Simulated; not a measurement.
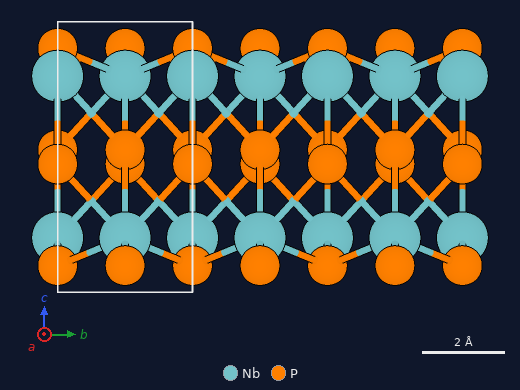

This is the input geometry for a relaxation of a crystal of NbP$_{2}$ (set up in C2/m). A ball-and-stick model of the conventional cell (2 times the calculation's cell), repeated 1 × 3 × 1 with one cell outlined, seen along the a axis. Lengths and directions refer to the drawn axes.

All numbers below come from an electronic-structure code, DFT PBEsol, scalar-relativistic, plane waves, PAW.

Input
```yaml
crystal:
  lattice:
    - [4.4440017392, -1.6518649596, 0.0]
    - [4.4440017392, 1.6518649596, 0.0]
    - [-3.6822424675, 0.0, 6.6228937678]
  atoms:
    - { symbol: Nb, position: [0.84014981, 0.84014981, 0.79883344] }
    - { symbol: Nb, position: [0.15985019, 0.15985019, 0.20116656] }
    - { symbol: P, position: [0.59729157, 0.59729157, 0.90151873] }
    - { symbol: P, position: [0.40270843, 0.40270843, 0.09848127] }
    - { symbol: P, position: [0.13267672, 0.13267672, 0.52639047] }
    - { symbol: P, position: [0.86732328, 0.86732328, 0.47360953] }
basis:
  ecutwfc: 420
kpoints:
  mp_grid: { grid: [12, 12, 6] }
hamiltonian:
  xc: pbesol
scf:
  occupations: { method: gaussian, width: 0.1 }
output:
  forces: true
  stress: true
  eigenvalues: true
  write_density: true
  write_potential: true
  elf: true
  volumetric_format: npy
relax:
  adjacent_minimum: "off"
  f_tol: 0.005
  max_steps: 80
  cell: { stress_tol: 0.05 }
```

Run as
```bash
dft run input.yaml --threads 4 --pin off --max-ram 12288MiB --backend cpu --events-out ev --progress --plain --runs-dir out
```

Predict the outcome.

The largest moves relative to the cell, 0.021 Å, are those of P3 and P4. P3 goes along −c. Largest moves by element: P 0.021 Å, Nb 0.007 Å. The drawn cell changes as follows: a 8.888 → 8.818 Å (−0.8 %), b 3.304 → 3.240 Å (−1.9 %), c 7.578 → 7.495 Å (−1.1 %), β 119.1° → 118.9°; the volume changes by −3.6 %. Some distances before and after: Nb1–Nb1 3.304 → 3.240 Å, Nb1–P3 2.626 → 2.588 Å, Nb1–Nb2 2.992 → 2.955 Å, Nb1–P5 2.587 → 2.557 Å. The space group stays C2/m (No. 12). The energy falls by 71.8 meV per cell of the calculation in 5 accepted moves (7 points after the start). The largest force component goes from 0.32 to 0.001 eV/Å. Pressure: −5.49 GPa at the start and −0.01 GPa at the end. The line search rejected the trial step at point 1 of the run, counted from 0. The SCF was repeated once at an unchanged geometry on a basis and grid sized afresh for the cell, which shifted the energy by 0.5 meV per cell of the calculation at most.

The end point in the same view:

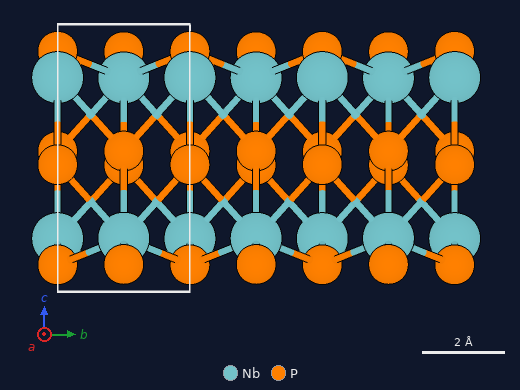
